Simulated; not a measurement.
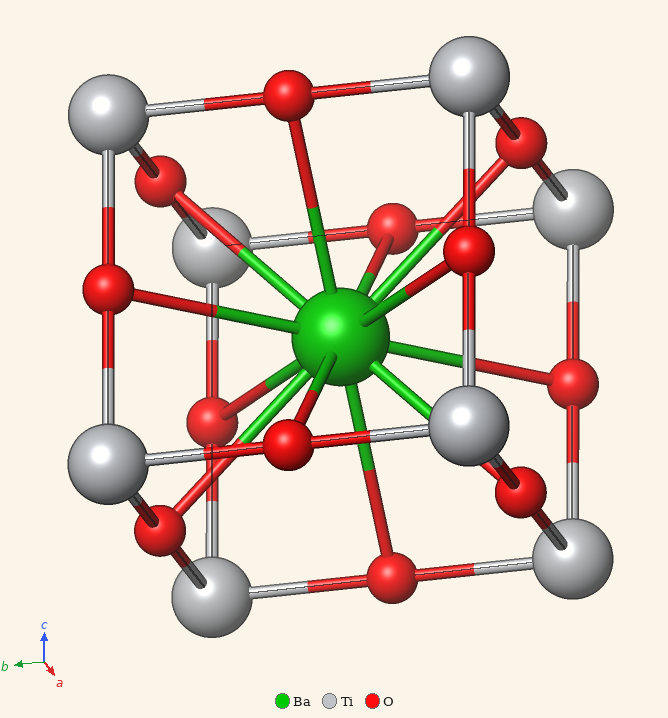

Ball-and-stick representation of a periodic structure, projected from a general direction. The unit cell is outlined; an atom on or near a face, edge or corner is repeated at each equivalent position. Cell: a = 3.834 Å, b = 3.834 Å, c = 3.834 Å, α = 90.08°, β = 90.08°, γ = 89.92°.

Describe the arrangement of the atoms.

- This is BaTiO₃.
- Strictly the space group is R-3m (No. 166, within 0.01 Å). It is a distorted form of a primitive cubic structure, space group Pm-3m (No. 221) within 0.25 Å: cubic perovskite.
- Atoms per cell: 5 (1 Ba, 1 Ti, 3 O).
- The coordination shell of Ba holds twelve O in a cuboctahedral arrangement at about 2.7 Å. About every Ti there are six O in an octahedral arrangement at about 1.9 Å. O is surrounded by four Ba and two Ti in a distorted octahedral arrangement (about 2.7 Å to Ba, 1.9 Å to Ti).
- The bonds build a three-dimensional framework.

The model was built from a structure listed in the Materials Project. Later steps of the study changed the cell or its atoms. The program was used for an electronic-structure calculation on it.

At this level of theory the cell isn't at rest (compressed, at 31 GPa), so its distances can differ from those at equilibrium, the more so the softer the solid.

Run time: the run behind this (5 atoms in its input, 2 SCF iterations) took 37 s of wall time on one thread of Arm Neoverse V2, with a peak memory of 0.47 GiB. Launch command: `dft run input.yaml --threads 1 --pin off --max-ram 2560MiB --backend cpu --events-out ev --progress --plain --runs-dir out`. The host was shared with other jobs. The program was a development build.
